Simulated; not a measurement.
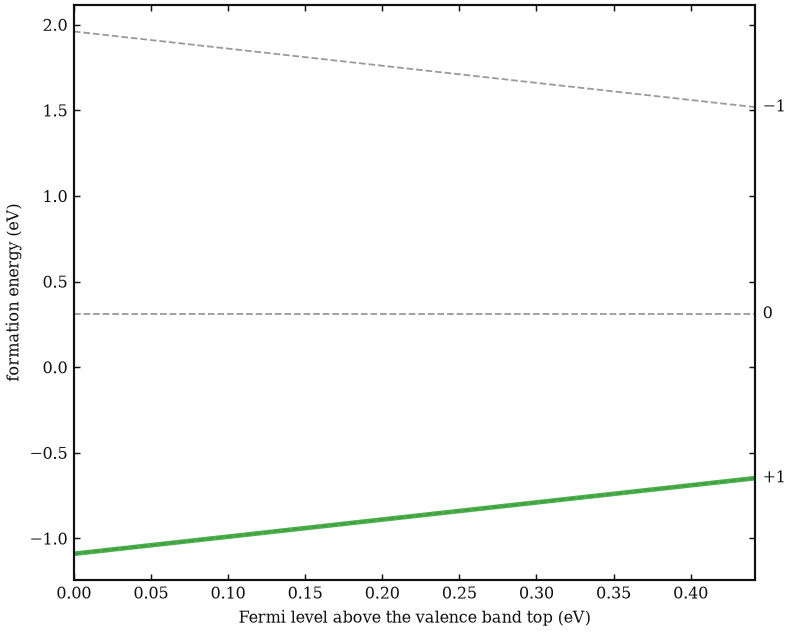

Formation energy of each charge state against the Fermi level for substitution (removed P, added S) in InP. The thick line follows the lowest charge state; the axis spans the host's computed gap.

Of the charges run, +1 is the lowest at every Fermi level in the gap, so no transition level between them lies inside it. Of the charges run, the lowest is +1 at the valence band top, +1 at mid-gap and +1 at the conduction band bottom, 0.44 eV higher. With the Fermi level at mid-gap the formation energy is −0.9 eV against the elements' standard states.

Method: charge states of a point defect in a periodic supercell, each relaxed, energies over the elements' standard states with the Fermi level at the host's valence band top, point-charge and potential alignment terms added, no band filling term, levels over that top; plane waves with PAW datasets; energies extrapolated to zero smearing. Level: PBE, allowed.

| setting | value |
| --- | --- |
| host atoms in supercell | 32 |
| wave cutoff | 420 eV |
| k mesh | 2×2×2 |
| occupations | Gaussian |
| smearing width | 0.02 eV |
| k shift | (0.5, 0.5, 0.5) (mesh steps) |
| start displacement | 0 Å |
| defect kind | substitution |
| removed element | P |
| added element | S |
| defect place | (0.25, 0.25, 0.25) (fraction of the host cell vector) |
| host gap | 0.442 eV |
| static dielectric xx yy zz | (15.08, 15.08, 15.08) |

Cell as given: a = 4.214 Å, b = 4.214 Å, c = 4.214 Å, α = 60.00°, β = 60.00°, γ = 60.00°; 2 atoms.

Keep in mind: charged cell in a neutralising background; coarse k mesh; narrow smearing for a metal; potential alignment in doubt; small supercell; starting moments lost; symmetry that the supercell leaves at the site kept.

Wall time of the runs with 32 atoms in the input: PBE single point, 11 s on 4 threads of Arm Neoverse V2; PBE relaxation (3 runs), 14 to 64 s each on 4 threads of Intel Xeon 6975P-C (Granite Rapids). Launch command: `dft run input.yaml --threads 4 --pin off --max-ram 6144MiB --backend cpu --events-out ev --progress --plain --runs-dir out`. This isn't a like-for-like benchmark. The machines were shared, and the program was a development build.
